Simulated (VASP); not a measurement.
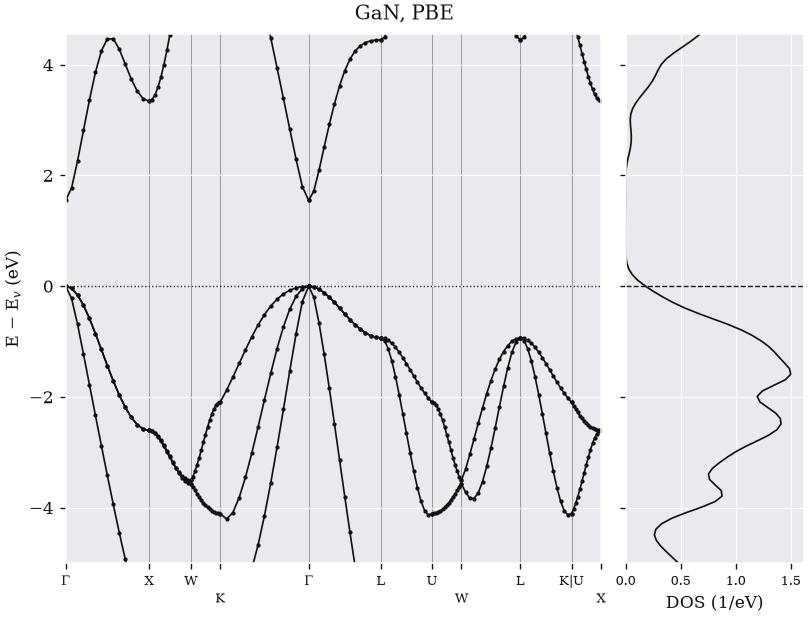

Band structure and density of states. Energies are counted from the top of the valence band. The DOS curve is built from the levels of the k mesh with Gaussians 0.55 eV wide, which also blur the band edges; ripples of that width can come from the mesh.

Which Bravais lattice do the labels of the path belong to?

Answer. A face-centred cubic lattice: the path Γ–X–W–K–Γ–L–U–W–L–K|U–X runs through the special points of its Brillouin zone.

Calculation on zincblende GaN, space group F-43m (No. 216), 2 atoms in the primitive cell; cubic a = 4.548 Å.

Level of theory: PBE, VASP PAW PBE potentials, release 64 (Ga_d, N), no spin polarisation, no spin-orbit coupling, 9×9×9 k mesh, 520 eV cutoff, Gaussian smearing of 0.02 eV; code VASP 6.6.1.

Is there a gap? Give its size, its kind and where the band edges lie.

Answer. A semiconductor. The gap along this path is 1.55 eV and direct: both edges lie at Γ.

LDA, GGA and most meta-GGA functionals understate gaps. The usual form of GaN is wurtzite. The cell was derived from a database entry in an earlier step, so it needn't be the measured one.

The PBE band structure behind this (2 atoms in its input) took 26 s (wall time) on one MPI rank of Intel Xeon Platinum 8488C (Sapphire Rapids). Launch command: `mpirun -np 1 vasp_std > vasp.out`. The host was shared with other jobs.
